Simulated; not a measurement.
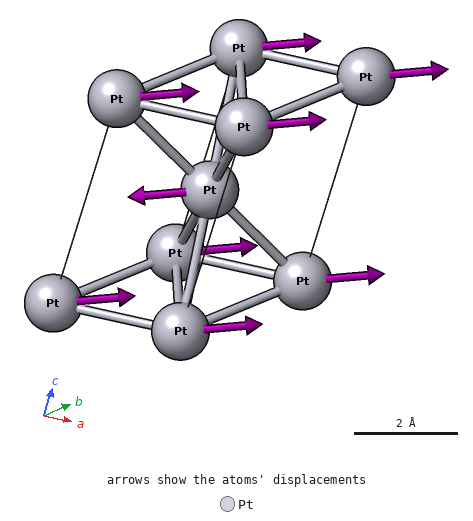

Phonons of solid Pt, at the zone centre of a doubled cell. The levels lie at 90 (×2), 185 cm⁻¹. One mode is drawn. The purple arrows give the relative displacements of the atoms. The picture is a ball-and-stick view of the cell of the calculation, seen from a free direction.

Level of theory: DFT PBE, scalar-relativistic, plane waves, PAW. (plane-wave cutoff 420 eV; k-point mesh 24 × 24 × 24; occupations gaussian; smearing width 0.15 eV; no spin polarisation)

Which of these frequencies is the drawn mode's?

Answer. The level at 90 cm⁻¹. This is a doubly degenerate mode (one member of the set is drawn), the lowest level (the three translations aside). All motion is along [1 1 0] of the drawn cell; atoms of one kind move against one another, with no net shift of their sublattice. It changes sign from one half of the doubled cell to the other: it belongs to the zone boundary, q = (0, 0, 1/2) in the reciprocal vectors of the undoubled cell.

Timing: the PBE phonon run behind this took 1.7 min on 2 threads of Intel Xeon at 2.7 GHz, with a peak memory of 2.6 GiB. Launch command: `dft run input.yaml --threads 2 --pin off --max-ram 5120MiB --backend cpu --events-out ev --progress --plain --runs-dir out`. The host was shared, so the time is rough. The program was a development build.
